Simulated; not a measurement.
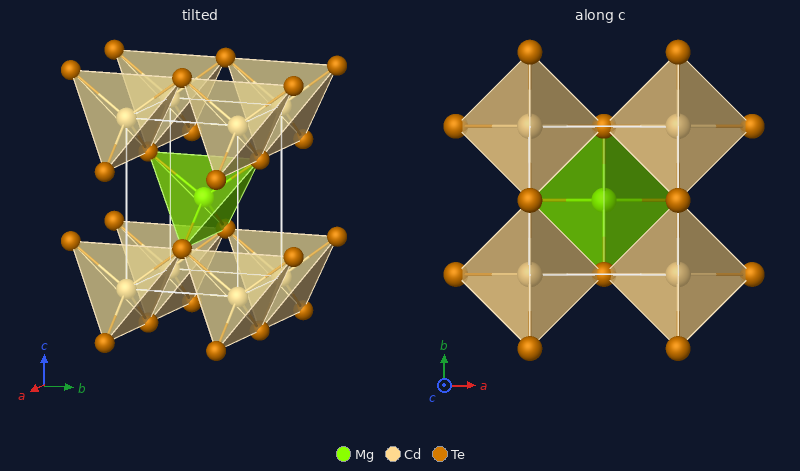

Crystal structure, polyhedral style, seen slightly off an axis and along the c axis. The conventional unit cell is drawn as a box. A few atoms beyond the faces are included.

MgCdTe$_{2}$, space group P-4m2 (No. 115), a = 4.459 Å, b = 4.459 Å, c = 6.486 Å, α = 90.00°, β = 90.00°, γ = 90.00°. The structure was taken from a structure listed in the Materials Project. The cell was then strained or its atoms displaced on purpose. It went into a calculation with the program.

This one geometry was computed with an electronic-structure code (DFT, plane waves, PAW) at three levels of theory: HSE06, PBE and r2SCAN. It was relaxed with r2SCAN and then strained.

> How does the band gap change with the level of theory?

PBE: a gap of 1.66 eV, direct; r2SCAN: a gap of 2.22 eV, direct; HSE06: a gap of 2.54 eV, direct.

> Collect the results in a table.

| level | cutoff (eV) | k-mesh of the run's cell | gap (eV) | pressure (GPa) |
| --- | --- | --- | --- | --- |
| HSE06 | 420 | 4×4×4 | 2.54 | 3.1 |
| PBE | 420 | 6×6×4 | 1.66 | 3.9 |
| r2SCAN | 500 | 6×6×4 | 2.22 | 3.0 |

Gaps are taken on the k-mesh or band path of each run.

Wall-clock times with 4 atoms in the input: PBE single point, 6.7 s; r2SCAN single point, 16 s; HSE06 single point, 2.1 min. They ran on 4 threads of Arm Neoverse N1. Each time covers all that its run computed. The hosts were shared with other jobs. The program was a development build.
